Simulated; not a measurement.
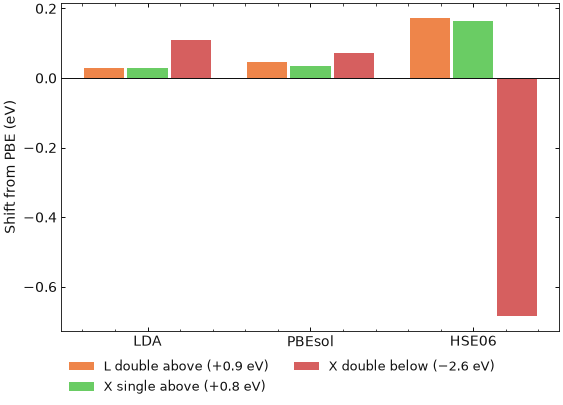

Levels near the Fermi level of rocksalt WC, space group Fm-3m (No. 225), 2 atoms in the primitive cell (cubic a = 4.385 Å), a metal, by four methods on one cell, as shifts from PBE. Each level is counted from the Fermi level of its run and named by k point, degeneracy (spin aside) and side; the legend gives its PBE energy.

**Which method departs most from PBE, and how?**

HSE06: it moves L double above by +0.17 eV, X single above by +0.17 eV and X double below by −0.68 eV. Exact exchange pushes filled levels down from the Fermi level and so widens the occupied bands. At these levels the other methods stay within 0.11 eV of PBE.

| method | L double above (eV) | X single above (eV) | X double below (eV) |
| --- | --- | --- | --- |
| LDA | 0.97 | 0.79 | −2.48 |
| PBE | 0.95 | 0.76 | −2.59 |
| PBEsol | 0.99 | 0.80 | −2.52 |
| HSE06 | 1.12 | 0.93 | −3.27 |

Settings. LDA: built-in PAW, 10×10×10 k mesh, 420 eV cutoff, Fermi-Dirac smearing of 0.05 eV. PBE: built-in PAW, 10×10×10 k mesh, 420 eV cutoff, Gaussian smearing of 0.011 eV. PBEsol: built-in PAW, 10×10×10 k mesh, 420 eV cutoff, Fermi-Dirac smearing of 0.05 eV. HSE06: built-in PAW, 8×8×8 k mesh, 420 eV cutoff, Fermi-Dirac smearing of 0.05 eV. No run carries moments or holds spin-orbit coupling.

Spin-orbit coupling is left out, which matters for W. The usual form of WC is hexagonal. LDA, PBEsol and HSE06: the PAW data sets were made with another functional. HSE06: the k mesh is thin for exact exchange. The meshes or smearings differ, which moves the Fermi levels.

Wall-clock times with 2 atoms in the input: PBE single point, 0.6 s on 2 threads; PBEsol single point, 1.4 s on 2 threads; LDA single point, 1.7 s on 2 threads; HSE06 band structure, 43 s on one NVIDIA H100 GPU, with 2 threads. They ran on 2 threads of various AMD EPYC and Arm Neoverse processors, plus one NVIDIA H100 GPU for one of the runs. This isn't a like-for-like benchmark. The hosts were shared, and the program was a development build.
